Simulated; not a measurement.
**A series of single points on Ge**

System: Ge (2 atoms in the cell).
Method: DFT r2SCAN, scalar-relativistic, plane waves, PAW, no spin polarisation.

The 8 runs differ only in the geometry, by a strain of the cell at fixed fractional positions. Against run 4, the strain is εxx = −0.99 η and εyy = η. The structure derives from an entry of the Crystallography Open Database.

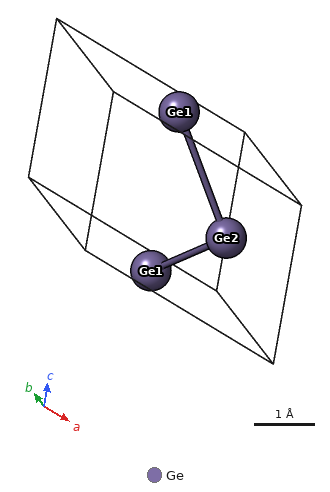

Figure 1. The structure of run 4 (ball-and-stick view of the reduced cell, seen slightly off an axis; atoms are numbered from 1 in the order of the input).

## Input of run 4
```yaml
crystal:
  lattice:
    - [0.0, 2.807554225, 2.82877]
    - [2.849985775, 0.0, 2.82877]
    - [2.849985775, 2.807554225, 0.0]
  atoms:
    - { symbol: Ge, position: [0.5, 0.5, 0.5] }
    - { symbol: Ge, position: [0.75, 0.75, 0.75] }
basis:
  ecutwfc: 500
kpoints:
  mp_grid: { grid: [10, 10, 10] }
hamiltonian:
  xc: r2scan
scf:
  occupations: { method: gaussian, width: 0.05 }
output:
  forces: true
  stress: true
  eigenvalues: true
```

Command:
```bash
dft run input.yaml --threads 1 --pin off --max-ram 2560MiB --backend cpu --events-out ev --progress --plain --runs-dir out
```

Lattice vectors (Å) and fractional positions of run 4:
```
   0.000000    2.807554    2.828770
   2.849986    0.000000    2.828770
   2.849986    2.807554    0.000000
Ge  0.500000  0.500000  0.500000
Ge  0.750000  0.750000  0.750000
```

Run 5 differs from it as follows:
```diff
-    - [0.0, 2.807554225, 2.82877]
-    - [2.849985775, 0.0, 2.82877]
-    - [2.849985775, 2.807554225, 0.0]
+    - [0.0, 2.81462615, 2.82877]
+    - [2.84291385, 0.0, 2.82877]
+    - [2.84291385, 2.81462615, 0.0]
```

## Results, with one run withheld

```tsv
run	strain parameter η (%)	free energy per atom, from the lowest run given (meV)	pressure (GPa)	gap on the mesh (eV)
1	−1.0076	3.56	0.67	0.30
2	−0.7557	2.59	0.67	0.32
3	−0.5038	1.78	0.67	0.34
4	0.0000	0.59	0.66	0.38
5	0.2519	?	?	?
6	0.5038	0.00	0.66	0.42
7	1.7632	1.11	0.66	0.36
8	2.7708	4.67	0.68	0.28
```

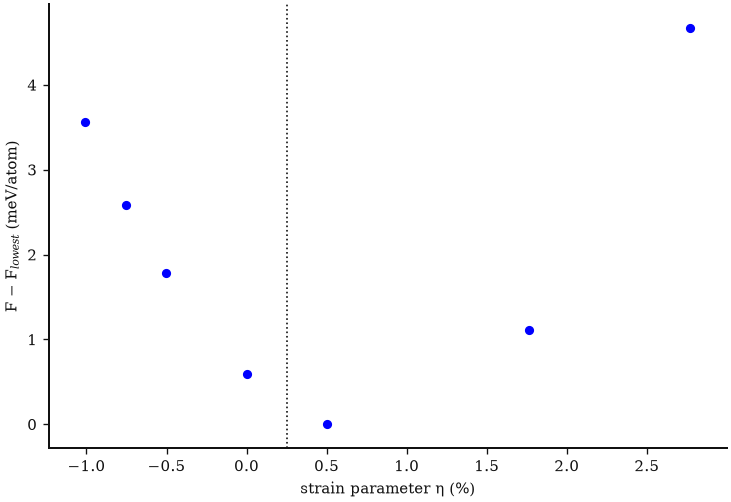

Figure 2. Free energy per atom of the runs given; the dotted line marks run 5.

What should run 5 give?

A cubic polynomial in the coordinate, fitted to the 7 runs given, misses them by under 0.01 meV per atom. With x = η − 0.3958, it reads F = 0.075419 − 0.84091 x + 1.1689 x² − 0.00012871 x³ (meV per atom). At run 5 it gives 0.22 meV per atom, and the run itself gives 0.22. The fit has its minimum at η = 0.7555 %. The gap on the mesh lies between 0.28 eV (run 8) and 0.42 eV (run 6); run 5 has 0.40 eV. These are gaps of this functional on this mesh, which can miss the band edges; they aren't the measured gap.

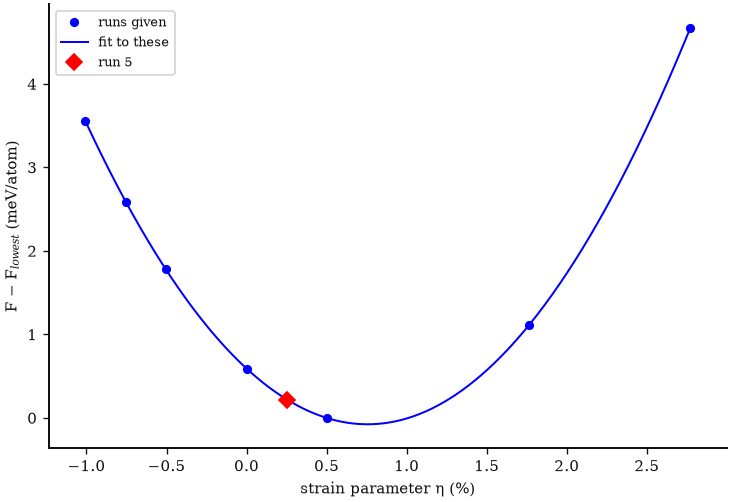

Figure 3. The fit and the withheld run.

## Output, shortened to warnings, some set-up lines, iterations and results (run 5)
```
Basis set: ecut = 500 eV, 1147 PW (Γ), exchange–correlation on 120×120×120 points (64 copies of the dense FFT grid, shifted against one another)
Symmetry: 8 space group operations
k-points: 171 of 1000
Initial density: superposition of atomic densities (neutral atoms: chi_scale 0, normalization atom), corrected by the library's trained network
[...]
SCF iter   1: F=—  HF=-8605.800699 eV  |F-HF|=—  |Δ(HF+E_count)|=         —  Δρ=6.42e-3  dr2=5.88e-3  dr2_τ=4.56e-3  ethr=1.77e-3  ⟨swp⟩=6.0  Hψ=14750  notcnv=0
SCF iter   2: F=—  HF=-8605.810247 eV  |F-HF|=—  |Δ(HF+E_count)|=   9.55e-3  Δρ=1.36e-3  dr2=4.64e-4  dr2_τ=2.27e-5  ethr=2.10e-5  ⟨swp⟩=2.0  Hψ=7524  notcnv=0
SCF iter   3: F=—  HF=-8605.810231 eV  |F-HF|=—  |Δ(HF+E_count)|=   1.63e-5  Δρ=9.75e-4  dr2=1.29e-4  dr2_τ=1.72e-6  ethr=1.66e-6  ⟨swp⟩=2.0  Hψ=5184  notcnv=0
SCF iter   4: F=—  HF=-8605.810282 eV  |F-HF|=—  |Δ(HF+E_count)|=   5.13e-5  Δρ=4.23e-5  dr2=5.54e-7  dr2_τ=1.88e-8  ethr=4.62e-7  ⟨swp⟩=2.2  Hψ=3885  notcnv=0
SCF iter   5: F=—  HF=-8605.810282 eV  |F-HF|=—  |Δ(HF+E_count)|=   2.70e-8  Δρ=5.90e-6  dr2=6.78e-9  dr2_τ=1.72e-10  ethr=1.98e-9  ⟨swp⟩=2.0  Hψ=5472  notcnv=0
SCF iter   6: F=-8605.810282 eV  HF=-8605.810282 eV  |F-HF|=1.06e-10  |Δ(HF+E_count)|=   1.06e-8  Δρ=5.97e-7  dr2=6.83e-11  dr2_τ=6.77e-12  ethr=2.42e-11  ⟨swp⟩=1.1  Hψ=9244  …
SCF 1 converged in 6 iterations: F = -8605.810282 eV  dr2 = 6.83e-11
SCF converged after 6 iterations
Free energy (F): -8605.810282 eV
Harris-Foulkes:  -8605.810282 eV  (|F-HF|=1.06e-10)
Internal energy: -8605.810282 eV  (E = F + TS)
E sigma→0 (E₀):  -8605.810282 eV
Fermi energy:    8.622994 eV
--- Per-component energies (eV) ---
  E_band       = -317.628254
  E_kinetic    = 222.228354
  E_local      = -4943.796204  (includes V_loc(G=0)·N_el)
  E_nonlocal   = 840.084807
  E_hartree    = 2171.790171
  E_xc         = -138.321714
  E_vxc        = -135.976202  (∫ρ·V_xc dr)
  E_paw        = -4068.303304  (= ΣΔE_a)
  E_vpaw       = -651.381177  (= ΣTr[D̂ρ^β])
  E_aug_tail   = 0.000036  (compensation charges beyond the density's cutoff)
  E_vtau       = 7.631121  (kinetic-family band-sum trace: ∫τ·v_τ [+ j·A + Jᵃ·Aᵃ] dr)
  E_ewald      = -2687.320897
  E_core_change = -2.171532  (= ΣΔE_core)
  E_smearing   = -0.000000  (= −TS)
  E_closure    = -0.000000  (closes the sum)
  Σ components = -8605.810282   (vs F -8605.810282, Δ=0.00e0)
--- Forces (eV/Å), atoms counted from 1 ---
  atom   1  Ge    -0.00000000    -0.00000000     0.00000000
  atom   2  Ge     0.00000000     0.00000000     0.00000000
  max |Σ_I F_I| component: 0.00e0 eV/Å
--- Stress (GPa, compression-positive) ---
        0.238452       0.000000      -0.000000
        0.000000       1.071752      -0.000000
       -0.000000      -0.000000       0.664784
  P = ⅓ Tr σ = 0.6583 GPa (6.583 kbar)
```

Timing: 8 timed runs behind this (r2SCAN single point; inputs of 2 atoms) took 6.1 to 6.4 s of wall time each (median 6.3 s), on one thread of Intel Xeon 6975P-C (Granite Rapids). The hosts were shared, so the times are rough. The program was a development build.
